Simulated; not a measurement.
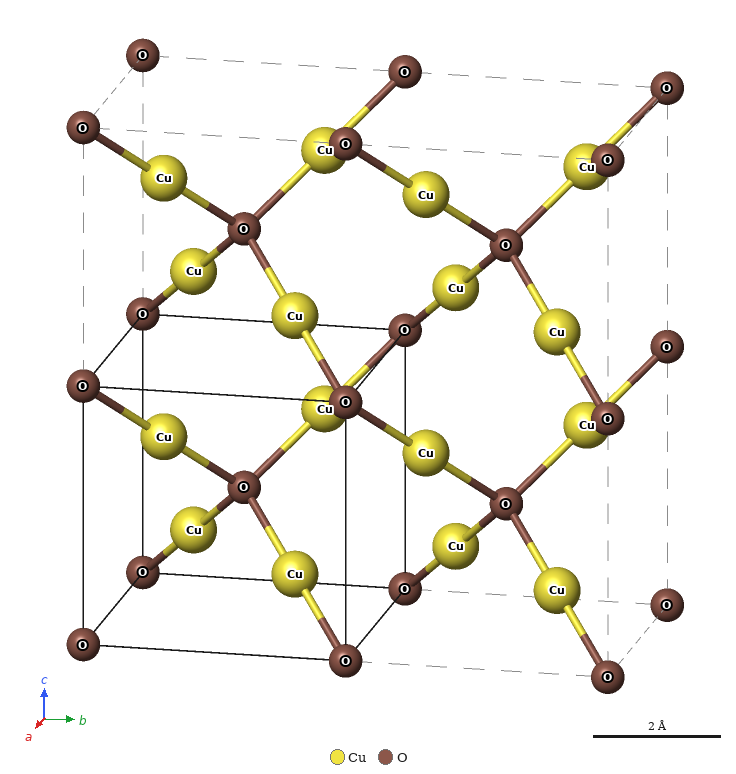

Drawn in the ball-and-stick manner and seen slightly off an axis. The structure is repeated 1×2×2 times; solid lines mark one simulation cell.

Input deck:
```yaml
crystal:
  lattice:
    - [4.2548215079, 0.0, 0.0]
    - [0.0, 4.2548215079, 0.0]
    - [0.0, 0.0, 4.2548215079]
  atoms:
    - { symbol: Cu, position: [0.25, 0.25, 0.25] }
    - { symbol: Cu, position: [0.25, 0.75, 0.75] }
    - { symbol: Cu, position: [0.75, 0.75, 0.25] }
    - { symbol: Cu, position: [0.75, 0.25, 0.75] }
    - { symbol: O, position: [0.0, 0.0, 0.0] }
    - { symbol: O, position: [0.5, 0.5, 0.5] }
basis:
  ecutwfc: 420
kpoints:
  mp_grid: { grid: [8, 8, 8] }
hamiltonian:
  xc: pbe
scf:
  occupations: { method: gaussian, width: 0.02 }
output:
  forces: true
  stress: true
  eigenvalues: true
```
Run as:
```sh
dft run input.yaml --threads 1 --pin off --max-ram 2560MiB --backend cpu --events-out ev --progress --plain --runs-dir out
```

Calculation details: DFT PBE, scalar-relativistic, plane waves, PAW; a basis cut at 420 eV, an 8×8×8 k-point grid, Gaussian smearing of 0.02 eV, no spin polarisation.

Does it come out as a metal, or with a gap?

Answer. A semiconductor at this level, with a gap of 0.54 eV on the k-mesh (the true edges may lie between mesh points, so the gap can be somewhat smaller).

Which way would the volume go on relaxing?

Answer. The computed pressure is 3.7 GPa (compressed: it would expand).

The cell started as a structure based on an entry of the Crystallography Open Database. The cell was then strained or its atoms displaced on purpose. The program was used for an electronic-structure calculation on it.

Time and hardware: a run of the PBE single point behind this (6 atoms in its input) needed 8.7 s on one thread of Arm Neoverse V1. The host was shared with other jobs. The program was a development build.
